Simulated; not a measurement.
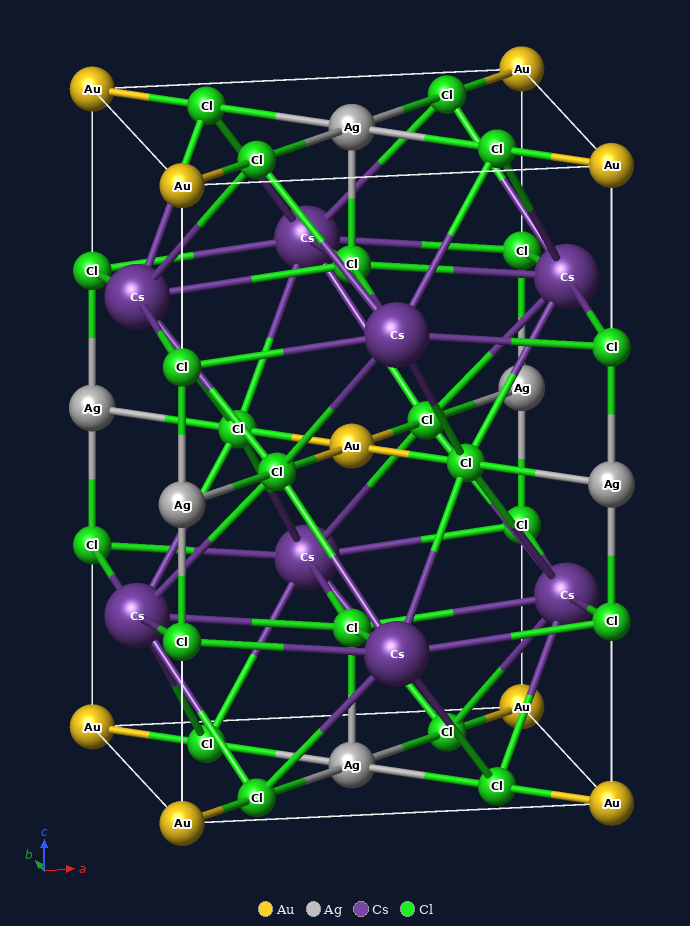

View slightly off an axis, drawn as a ball-and-stick model. Atoms at the boundary of the conventional unit cell (the box) are drawn once for each face, edge or corner they touch.

Cell dimensions are a = 7.34 Å, b = 7.34 Å, c = 10.96 Å, α = 90.00°, β = 90.00°, γ = 90.00°.

The composition is Cs$_{2}$AgAuCl$_{6}$.

Which of the Bravais lattices applies?

Answer. Body-centred tetragonal.

Identify the space group.

Answer. I4/mmm (No. 139), with Au on 2a, Ag on 2b, Cs on 4d, Cl on 4e and Cl on 8h.

What does the coordination shell of Au look like?

Answer. Each Au has four Cl in a square planar arrangement at about 2.3 Å.

In how many dimensions do the bonds extend?

Answer. With all bonds counted the structure is a three-dimensional framework. Leaving out the bonds to Cs, what remains is AgAuCl6 layers parallel to (001).

The model is a structure as deposited in the Crystallography Open Database, scaled to 98.6 % of the listed volume; its atoms and cell weren't optimised. The program was used for an electronic-structure calculation on it.

The run behind this (10 atoms in its input) took 1.8 min of wall time on one thread (processor not recorded). The program was a development build.
